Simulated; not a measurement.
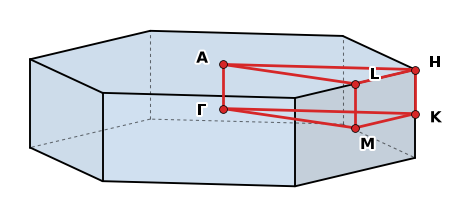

The figure shows the first Brillouin zone with its special points and a band path. Crystal: Sm, coordinates from a relaxation at fixed volume with DFT r2SCAN, scalar-relativistic, plane waves, PAW; the starting structure was generated, so it need not be a known form of this composition. The drawing is computed from the coordinates (standard cell, symmetry found to 0.002 Å).

Labels and path follow the convention of Hinuma et al. (2017), as computed by seekpath.

> What lattice type do the shape and the labels point to?

A primitive hexagonal lattice (hP; extended symbol hP2). The zone is a hexagonal prism in its combinatorial type: 8 faces (6 with 4 edges, 2 with 6 edges), 18 edges, 12 vertices.

> In which order does the conventional band path visit the special points?

Γ–M–K–Γ–A–L–H–A | L–M | H–K

Timing: the r2SCAN fixed-volume relaxation behind this (4 atoms in its input) took 5.2 min of wall time on 4 threads (processor not recorded). The program was a development build.
